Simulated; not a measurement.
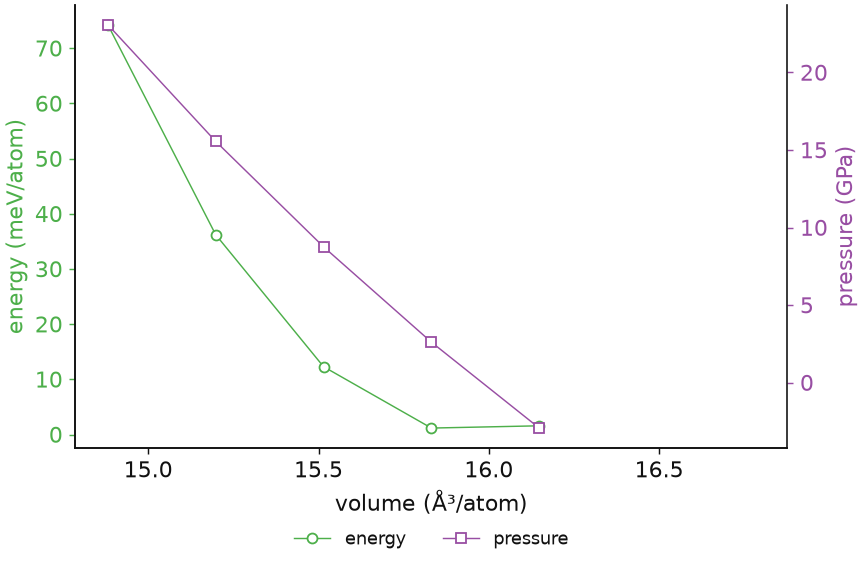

The figure shows the energy and pressure against volume for MoW, space group Cmmm (No. 65).

Cell as given: a = 2.736 Å, b = 2.736 Å, c = 4.487 Å, α = 90.00°, β = 90.00°, γ = 109.49°; 2 atoms.

Computed with an electronic-structure code: plane-wave DFT, no spin polarisation; energies at scaled volumes of the given cell, shape and fractions fixed, counted from the fit's minimum, third-order Birch-Murnaghan fit. Level: PBE.

```tsv
setting	value
k mesh	10×10×6
occupations	Fermi–Dirac
smearing width	0.05 eV
potentials	built-in PAW
wave cutoff	420 eV
density cutoff	1680 eV
```

The points at volume 16.46 Å³/atom and 16.78 Å³/atom are left out of the plot. What values does the calculation give there?

```json
{"volume (Å³/atom)": "16.46", "energy (meV/atom)": "12.38", "pressure (GPa)": "-7.92"}
{"volume (Å³/atom)": "16.78", "energy (meV/atom)": "32.56", "pressure (GPa)": "-12.42"}
```

Caveats: the atomic fractions, and in a volume scan the shape, are frozen while scaling, which makes layered, chain and framework solids too stiff.

Time and hardware: the PBE equation of state behind this (2 atoms in its input) took 15 s (wall time) on 2 threads of Arm Neoverse V1. The host was shared, so the time is rough. The program was a development build.
